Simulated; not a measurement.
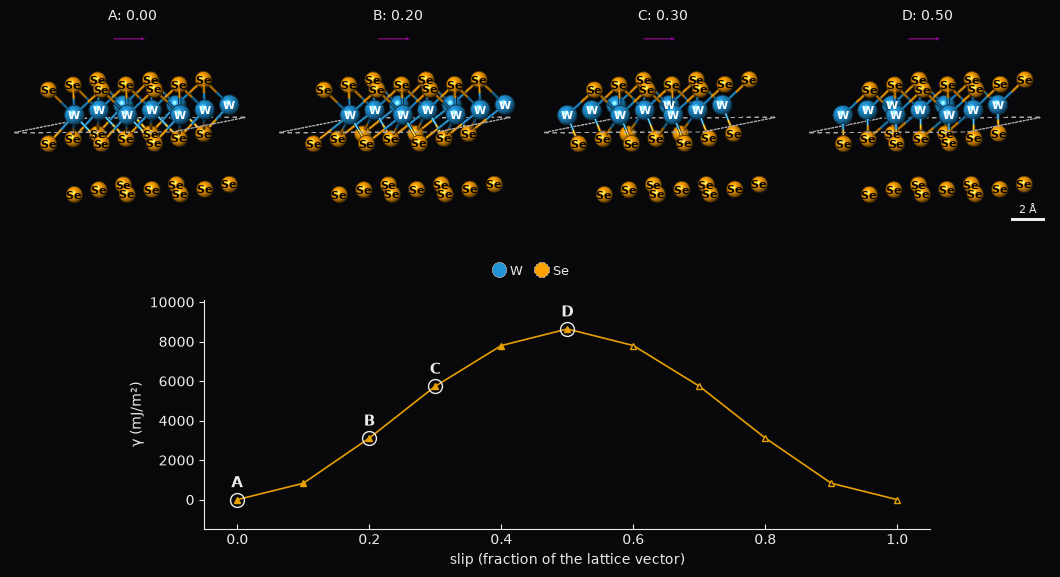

A scan of a crystal of WSe₂ (P6_3/mmc): the crystal above a cut along the (0 0 1) plane of the conventional cell (between a plane of Se below and one of W above, 1.67 Å apart) is slid rigidly by fractions of an in-plane lattice vector 3.27 Å long (a generalised stacking fault). One cut stands in each cell, which starts 13.2 Å high; nothing is relaxed, and the dashed outline marks the cut, the arrow on top the direction of slip. The lettered frames are marked on the plot. Hollow markers are points alike by symmetry, not computed again. Style: ball-and-stick. Shown: the layers on both sides of the cut, from the side, nearly along the cut plane.

Method: DFT PBEsol, scalar-relativistic, plane waves, PAW. (plane-wave cutoff 420 eV; k-point mesh 9 × 9 × 2; occupations gaussian; smearing width 0.05 eV; no spin polarisation). Energies (free energies at the smearing named) are counted from the relaxed crystal.

Q: What does the scan show?

A: The curve starts and ends at zero, since a full lattice vector restores the crystal. Its highest computed point is 8635 mJ/m² at slip 0.50, which the unstable stacking-fault energy of this rigid path equals or slightly exceeds. No local minimum shows among the points, so there is no metastable fault on this line. The path is symmetric about half-way. Relaxation across the fault would lower the values. The band gap on the mesh, 1.14 eV in the reference, closes at 0.40, 0.50.

Limits of the set-up: layers or molecules are held without a dispersion correction, so any spacing between them is unreliable.

Timing: 6 of the runs behind this (PBEsol single point; inputs of 6 atoms) took 6.8 to 29 s of wall time each (median 26 s), on 2 threads of AMD EPYC 7R43 (Zen 3). Launch command: `dft run input.yaml --threads 2 --pin off --max-ram 5120MiB --backend cpu --events-out ev --progress --plain --runs-dir out`. The hosts were shared, and the program was a development build.
